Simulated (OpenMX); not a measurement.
# A series of single points on Mg

System: Mg (P6₃/mmc, 4 atoms in the cell).
Method: Kohn-Sham DFT of a periodic cell, PBE, OpenMX 2013 PBE set, no spin polarisation (OpenMX 3.8.5).

The 7 runs differ only in the geometry, by an even scaling of the cell at fixed fractional positions. The structure derives from a Materials Project entry.

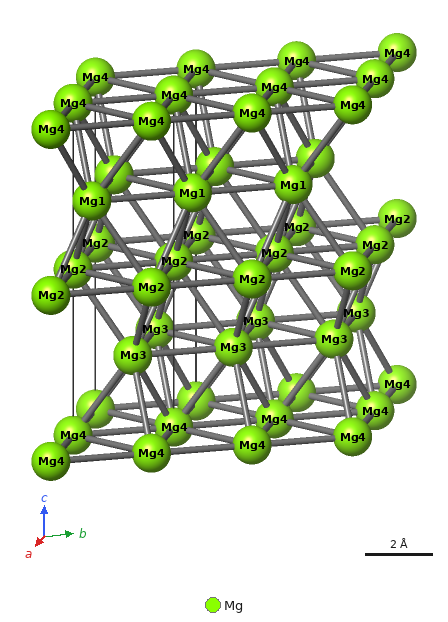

Figure 1. The structure of run 4 (ball-and-stick view of the cell of the calculation, repeated 2 × 3 × 1, seen slightly off an axis; atoms are numbered from 1 in the order of the input). An atom can appear more than once, as a periodic image.

## Input of run 4
```
System.CurrrentDirectory             ./
System.Name                          Mg
DATA.PATH                            ./DFT_DATA13
level.of.stdout                      1
level.of.fileout                     0
Species.Number                       1
<Definition.of.Atomic.Species
  Mg  Mg7.0-s3p2d1           Mg_PBE13
Definition.of.Atomic.Species>

Atoms.Number                         4
Atoms.SpeciesAndCoordinates.Unit     FRAC
<Atoms.SpeciesAndCoordinates
    1  Mg    0.6666666667    0.3333333333    0.7500000000   4.000  4.000
    2  Mg    0.0000000000    0.0000000000    0.5000000000   4.000  4.000
    3  Mg    0.3333333333    0.6666666667    0.2500000000   4.000  4.000
    4  Mg    0.0000000000    0.0000000000    0.0000000000   4.000  4.000
Atoms.SpeciesAndCoordinates>

Atoms.UnitVectors.Unit               Ang
<Atoms.UnitVectors
     3.1768261656    0.0000000000    0.0000000000
    -1.5884130828    2.7512121628    0.0000000000
     0.0000000000    0.0000000000   10.3188620100
Atoms.UnitVectors>

scf.XcType                           GGA-PBE
scf.SpinPolarization                 off
scf.ElectronicTemperature            580.226
scf.energycutoff                     500.0
scf.maxIter                          100
scf.EigenvalueSolver                 band
scf.Kgrid                            11 11 3
scf.Mixing.Type                      rmm-diisk
scf.Init.Mixing.Weight               0.05
scf.Min.Mixing.Weight                0.001
scf.Max.Mixing.Weight                0.3
scf.Mixing.History                   25
scf.Mixing.StartPulay                8
scf.criterion                        1.0e-8
scf.stress.tensor                    on
MD.Type                              nomd
```

Command:
```bash
openmx Mg.dat -nt 1 > Mg.std
```

Run 5 has the same physical settings and fractional positions; its lattice vectors (Å) are:
```
   3.197865    0.000000    0.000000
  -1.598933    2.769433    0.000000
   0.000000    0.000000   10.387201
```

## Results, with one run withheld

```tsv
run	volume per atom (Å³)	free energy per atom, from the lowest run given (meV)
1	21.194	21.05
2	21.645	11.01
3	22.096	4.13
4	22.547	0.23
5	22.998	?
6	23.449	0.00
7	23.900	3.26
```

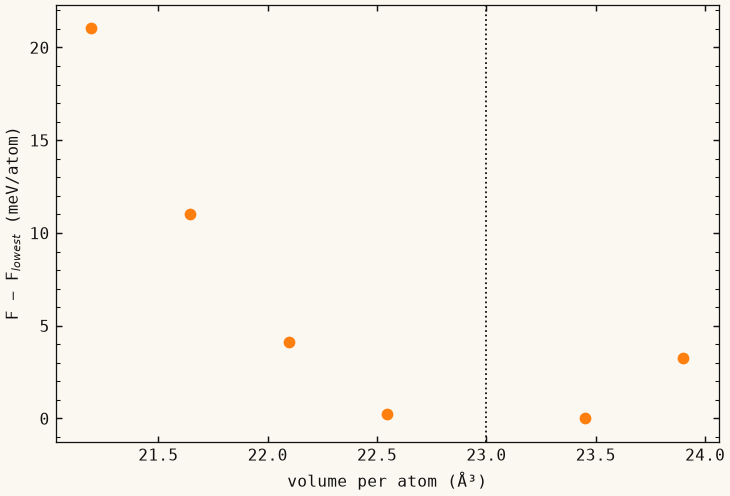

Figure 2. Free energy per atom of the runs given; the dotted line marks run 5.

Estimate the energy of run 5 from the others.

A cubic polynomial in V^(−2/3) (the Birch–Murnaghan form), fitted to the 6 runs given, misses them by at most 0.02 meV per atom. With x = V^(−2/3) − 0.12570 Å⁻², it reads F = 0.91108 + 1908.8 x + 4.5619e+05 x² − 13204 x³ (meV per atom). At run 5 it gives −1.08 meV per atom, and the run itself gives −1.06. The fit has its minimum at 23.011 Å³ per atom, where V d²F/dV² gives 43.1 GPa. Cell shape and fractional positions are held, so this is the stiffness under even scaling; the relaxed bulk modulus wasn't computed.

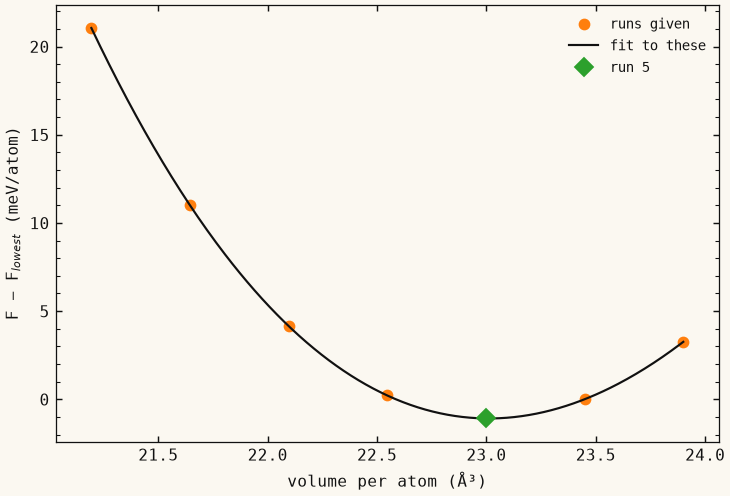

Figure 3. The fit and the withheld run.

## Some lines of the output (run 5)
```
[...]
  Cell_Volume =    620.791865877534 (Bohr^3)
        Total energy (Hartree) at MD = 1
   kloop=0
   kloop=1
   kloop=181
```

Notes: With a small basis of atomic orbitals these values can differ much from converged plane-wave results.

Timing: 7 timed runs behind this (PBE single point; inputs of 4 atoms) needed 96 s to 1.8 min of wall time each (median 1.7 min), on one thread of Arm Neoverse V1. The hosts were shared, so the times are rough.
